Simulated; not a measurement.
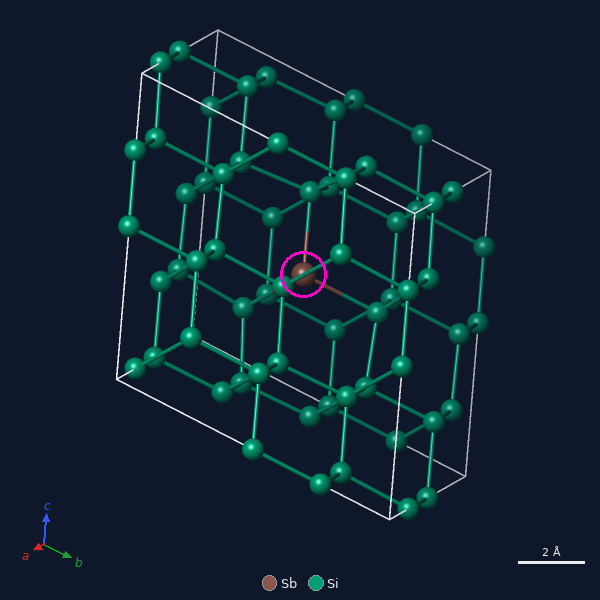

The crystal in a ball-and-stick representation, seen slightly off an axis. The frame is the supercell; atoms at its boundary are shown with their periodic copies. The host is Si, in a cell of 32 sites, and the cell carries a charge of +1. A ring marks the defect's site.

Q: Which defect is modelled here, and what are its neighbours?

A: Antimony on a silicon site (a substitutional impurity). It is bonded to four Si in a tetrahedral arrangement at about 2.6 Å.

The atoms were relaxed in the host's cell with DFT PBE, scalar-relativistic, plane waves, PAW.

Timing: the PBE relaxation behind this (32 atoms in its input) took 9 s of wall time on 8 threads of Arm Neoverse V1, with a peak memory of 1 GiB. The machine was shared, so the time is rough. The program was a development build.
